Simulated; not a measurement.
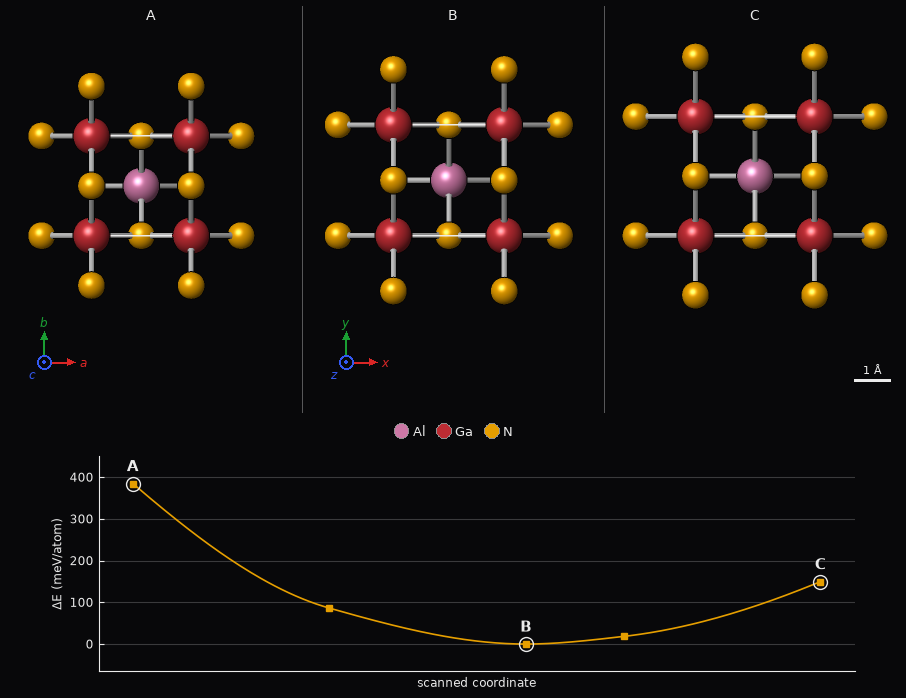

Frames of a one-coordinate scan of a crystal of AlGaN2 (P-4m2). x, y and z are the Cartesian axes of the input. The picture is a ball-and-stick view of the cell of the calculation, seen along the c axis.

Level of theory: DFT r2SCAN, scalar-relativistic, plane waves, PAW. Settings: plane-wave cutoff 500 eV; k-point mesh 8 × 8 × 6; occupations gaussian; smearing width 0.05 eV; no spin polarisation. Energies (free energies at the smearing named) are counted from the relaxed crystal.

What is being scanned?

Answer. The cell is strained equally along x and y, with the atoms kept at their fractional coordinates. In the frames the strain is −0.10 (A), 0.00 (B), 0.075 (C). The lowest computed point lies at the strain 0.00 (0 meV/atom). At the ends of the scan the energy is 385 meV/atom (−0.10) and 150 meV/atom (0.075). The distortion keeps the space group P-4m2. At the strain −0.10 the cell of the drawing goes a 3.139 → 2.825 Å, b 3.139 → 2.825 Å.

Time and hardware: 5 of the runs behind this (r2SCAN single point; inputs of 4 atoms) took 25 to 31 s of wall time each (median 28 s), on one thread of Intel Xeon at 2.5 GHz (Skylake/Cascade Lake). The hosts were shared, so the times are rough. The program was a development build.
